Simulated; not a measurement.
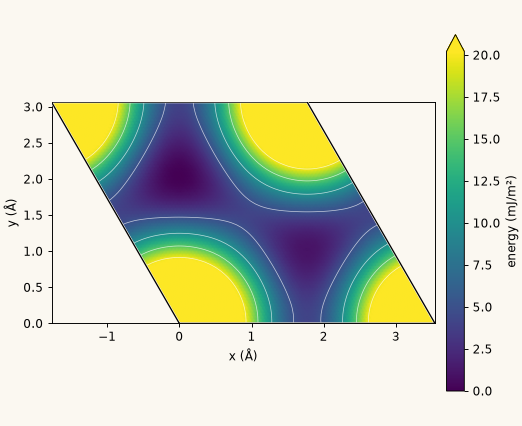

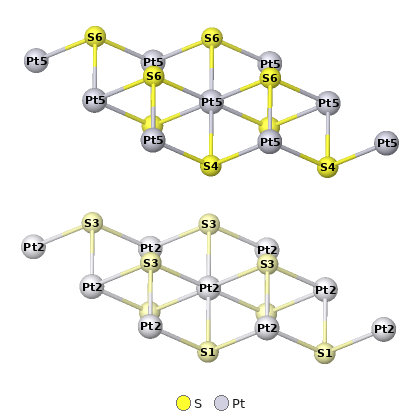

Energy landscape of a bilayer of two PtS₂ sheets (1T type) (6 atoms in the cell). The upper layer of a bilayer is slid over the lower one; relaxed at each slide: nothing; the origin of the map has S4 above S3; the distance between the facing planes is held at 3.64 Å. Places are given modulo a cell vector. The map is drawn in real space over the plane of the slide. Grid: 6 × 6 points; 10 points were computed and 26 follow by symmetry. Energies: mJ/m², counted from the lowest grid point. At a held distance the lowest stacking need not be the one that binds best once the distance relaxes. All numbers below come from an electronic-structure code, DFT PBE+D3(BJ), scalar-relativistic, plane waves, PAW. Settings: cutoff 420 eV, k-mesh 9×9×1, gaussian smearing 0.05 eV, no spin polarisation.

In the figure: a smooth colour map with a few white contour lines, the outline of one cell of the plane, one colour for all values above the top of the scale. Between grid points the surface is interpolated. The second picture is the structure at the lowest point; the lower layer is drawn fainter.

**What does the map say about the system?**

The lowest grid point is at (2/6, 4/6) of the cell vectors. There is a further well near (4/6, 2/6) of the cell vectors (1.0 mJ/m² above the lowest at that grid point). The highest grid point, (0/6, 0/6) of the cell vectors, lies 39.6 mJ/m² above the lowest. On the interpolated surface the easiest way out of the lowest well to the well at (4/6, 2/6) of the cell vectors passes a barrier of about 4.1 mJ/m². Facing atoms of the upper layer at the lowest point: S above S of a deeper plane, the Pt behind them above Pt; at the highest: S above S, the Pt behind them above S.

Grid values (mJ/m²):

```
second ↓, first →   0/6   1/6   2/6  3/6   4/6   5/6
              5/6  30.3  16.6   3.9  3.9  16.6  30.3
              4/6  12.4   3.9   0.0  3.9  12.4  17.1
              3/6   4.0   3.9   3.9  4.0   4.6   4.6
              2/6  12.4  16.6  12.4  4.6   1.0   4.6
              1/6  30.3  30.3  17.1  4.6   4.6  17.1
              0/6  39.6  30.3  12.4  4.0  12.4  30.3
```

The input of one point:

```yaml
crystal:
  lattice:
    - [3.5415277692, 0.0, 0.0]
    - [-1.7707638846, 3.0670530163, 0.0]
    - [0.0, 0.0, 22.4670602589]
  atoms:
    - { symbol: S, position: [0.6666666667, 0.3333333333, 0.200293227] }
    - { symbol: Pt, position: [0.0, 0.0, 0.2555637007] }
    - { symbol: S, position: [0.3333333333, 0.6666666667, 0.3108341745] }
    - { symbol: S, position: [0.6666666667, 1.3333333333, 0.4728491403] }
    - { symbol: Pt, position: [0.0, 1.0, 0.5281196141] }
    - { symbol: S, position: [0.3333333333, 1.6666666667, 0.5833900879] }
basis:
  ecutwfc: 420
kpoints:
  mp_grid: { grid: [9, 9, 1] }
hamiltonian:
  xc: pbe
  pseudopotentials: { kind: paw, paw: { folder: soft_1 } }
  dispersion: d3bj
scf:
  occupations: { method: gaussian, width: 0.05 }
output:
  forces: true
  eigenvalues: true
efield:
  axis: 3
  dipole_correction: true
  ramp_width: 0.04
```

Each point was launched as `dft run input.yaml --threads 1 --pin off --max-ram 3072MiB --backend cpu --events-out ev --progress --plain --runs-dir out`. The whole map (10 points run) took 5.5 min on 1 thread of Arm Neoverse V1, on a shared host.
